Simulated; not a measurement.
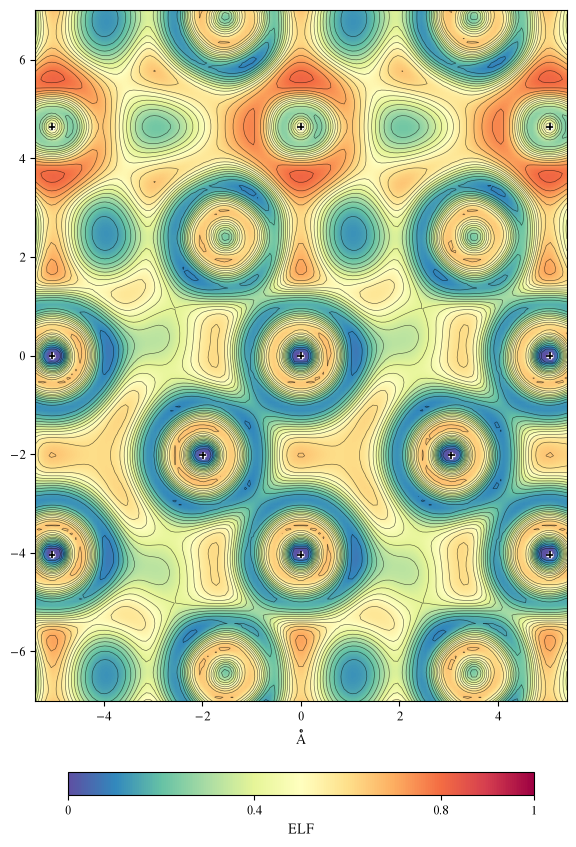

The electron localisation function on a plane through atoms (crosses mark nuclei in the plane).

These are results of DFT PBEsol, scalar-relativistic, plane waves, PAW, not measurements.

Candidates:
A. Au, a = 3.24 Å, b = 4.49 Å, c = 4.68 Å, α = 90.00°, β = 90.00°, γ = 90.00°. Space group Fmmm; a structure from a database of computed crystals, not necessarily the ambient phase; changed on purpose from its base cell (strain -0.0400 x Voigt [0, 0, 0, 0, 0, 1], atoms carried along); computed without spin polarisation.
B. Ti5Si, a = 5.05 Å, b = 5.05 Å, c = 13.32 Å, α = 90.00°, β = 90.00°, γ = 120.00°. Space group R32; a cell that goes back to a database of computed crystals (as listed there, or changed since), not necessarily the ambient phase; computed pressure about −4 GPa in this cell; computed without spin polarisation.
C. CoO, a = 3.01 Å, b = 3.01 Å, c = 7.32 Å, α = 90.00°, β = 90.00°, γ = 120.00°. Space group R-3m; a cell that goes back to a database of computed crystals (as listed there, or changed since), not necessarily the ambient phase; computed pressure about −9 GPa in this cell; the program warned that a starting moment wasn't kept; spin-polarised.

Q: Which candidate gave the map?

A: Candidate B: Ti5Si on the (100) plane of the conventional cell, which holds Ti and Si. Ti–Ti (2.83 Å): the ELF is about 0.20 at the midpoint: no localised pair shows between them.

Run times: 3 timed runs behind this (PBEsol single point) took 14 s to 3.4 min of wall time each, on one thread of various AMD EPYC, Arm Neoverse and Intel Xeon processors. Launch command: `dft run input.yaml --threads 1 --pin off --max-ram 2560MiB --backend cpu --events-out ev --progress --plain --runs-dir out`. The hosts were shared, and the program was a development build.
